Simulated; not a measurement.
**A point defect in InP: densities and their changes**

Supercell: a = 12.43 Å, b = 12.43 Å, c = 12.43 Å, α = 60.00°, β = 60.00°, γ = 60.00°.

Theory: DFT PBE, scalar-relativistic, plane waves, PAW.

Core electrons are frozen (PAW), so the maps are meaningful between the atoms, not at the nuclei.

### 1. The defect

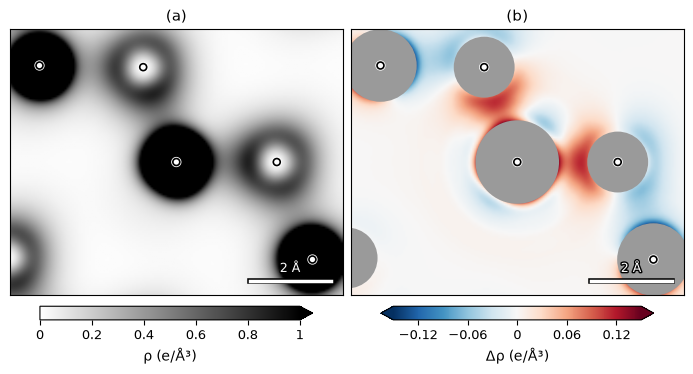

A point defect in InP, in a 54-site supercell (relaxed): (a) valence pseudo-density and (b) its difference from the perfect crystal, on a plane through the defect site (centre) and two of its neighbours; periodic copies of the defect may show near the edges. Circles mark nuclei; grey discs cover the cores in (b).

Host space group F-43m; k mesh 1×1×1 (Γ alone, too coarse to place levels well against the band edges), Gaussian smearing of 0.05 eV; spin-polarised. The defect started at one place with small seeded moments; other sites and spin states weren't tried.

Which defect is it: Zr on an indium site, a phosphorus vacancy or interstitial H?

Answer. Zr on an indium site: the site holds an atom whose density differs from that of its host twins. Counted by group (filled d shells left out), the cell holds 1 valence electron more than the perfect one, and no moment. The electron count is odd, yet no moment remains: both spins share partly filled bands (by smearing, or filled at some k-points only), which isn't shown to be the ground state.

### 2. States near the Fermi level

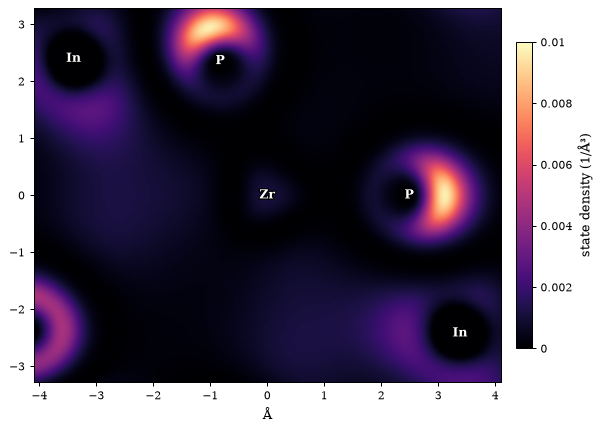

Zr on an indium site in InP (54-site supercell, relaxed). Density of the Kohn–Sham states between −0.03 and +0.03 eV from the Fermi level, scaled to one electron: a map on a plane through the defect site (centre) and two of its neighbours; periodic copies of the defect may show near the edges.

Describe this state.

Answer. The summed density of these states is spread over much of the cell: about 10 % lies on the five atoms within 2.5 Å of the site, out of 54.
- Shares are sums over atomic cells sized by the Bader volumes.
- Projected on a minimal set of atomic orbitals, a measure other than the cells, its character is In 5s (55 %) and P 3s (45 %).
- The window holds 2 spin-orbitals, partly filled.
- The perfect supercell's gap on this k mesh is 0.7 eV (semilocal functionals narrow gaps, and a coarse mesh can miss the band edges).
- The defect cell has no gap at its Fermi level, and these states belong to a host band.

### 3. Another window

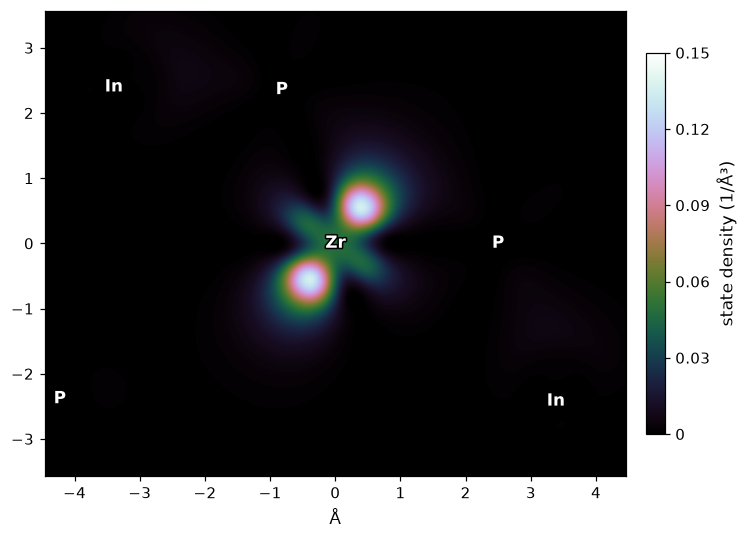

Zr on an indium site in InP (54-site supercell, relaxed). Density of the Kohn–Sham states between +0.20 and +0.26 eV from the Fermi level, scaled to one electron: a map on a plane through the defect site (centre) and two of its neighbours; periodic copies of the defect may show near the edges.

Describe this state.

Answer. The summed density of these states is localised: about 80 % of it stands above the even share that like atoms far from the site hold, and about 60 % lies on the five atoms within 2.5 Å of the site, out of 54. The largest shares are on the Zr atom at the site (35 %) and four P atoms 2.5 Å from the site (30 % together).
- Shares are sums over atomic cells sized by the Bader volumes.
- Projected on a minimal set of atomic orbitals, a measure other than the cells, its character is Zr 4d (60 %), In 5p (15 %) and In 5s (15 %).
- The window holds 4 spin-orbitals, empty.
- The perfect supercell's gap on this k mesh is 0.7 eV (semilocal functionals narrow gaps, and a coarse mesh can miss the band edges).

### 4. Changing the charge

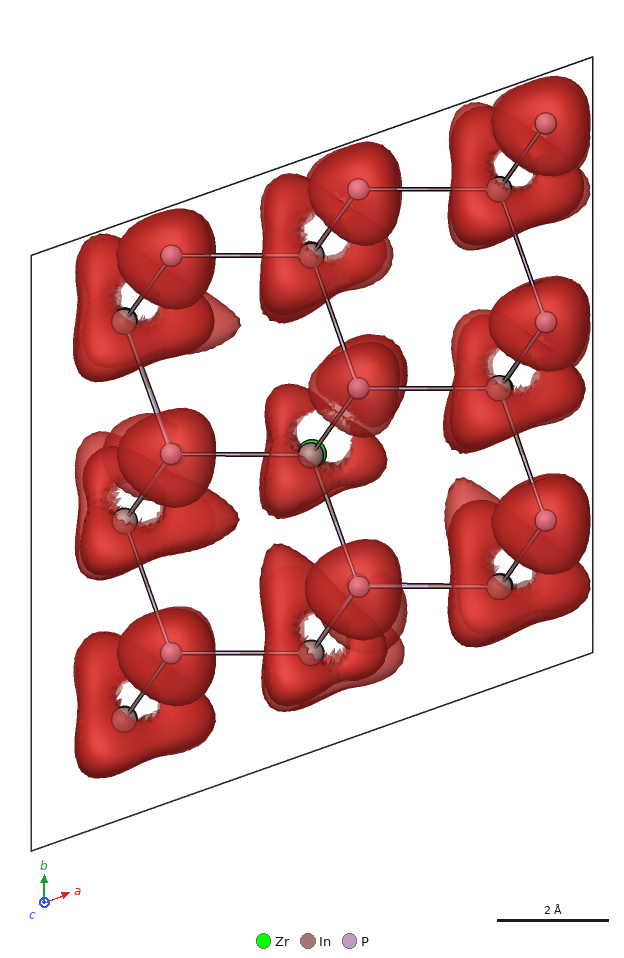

*Zr on an indium site in InP (54-site supercell, charge +1 at the neutral defect's positions). Change of density from the neutral defect, for each electron removed, positive where density is lost: red surfaces at +0.0015, none at −0.0015 1/Å³, in the supercell (defect at the centre) seen along the c axis (the regions close to the nuclei are left out). Cores are masked to 1.0 Å (Zr), 0.9 Å (In) and 0.8 Å (P).*

Host space group F-43m; k mesh 1×1×1 (Γ alone, too coarse to place levels well against the band edges), Gaussian smearing of 0.05 eV; spin-polarised; the charge is compensated by a uniform background, with no correction for the cell's size. The defect started at one place with small seeded moments; other sites and spin states weren't tried.

Where does the charge come from or go?

Answer. The map is the change of the whole density, so it holds the host's screening as well as the carrier: under 10 % of it stands above the even share that like atoms far from the site hold, and about 10 % lies on the five atoms within 2.5 Å of the site, out of 54.
Shares are sums over atomic cells sized by the Bader volumes.
Neither charge state keeps a moment in this calculation; in the one with an odd electron count both spins share partly filled bands, which isn't shown to be the ground state.
The neutral cell has no gap at its Fermi level: its highest electrons sit in a partly filled band, so moments needn't be whole; PBE's narrow gaps, its spreading of carriers and the small cell can add to this.

Cost: 5 timed runs behind this (inputs of 54 atoms) needed 5.6 s to 3.5 min of wall time each (median 77 s), on 8 threads of Intel Xeon Platinum 8259CL (Skylake/Cascade Lake). Launch command: `dft run input.yaml --threads 8 --pin off --max-ram 16384MiB --backend cpu --events-out ev --progress --plain --runs-dir out`. The machines were shared, so the times are rough. The program was a development build.
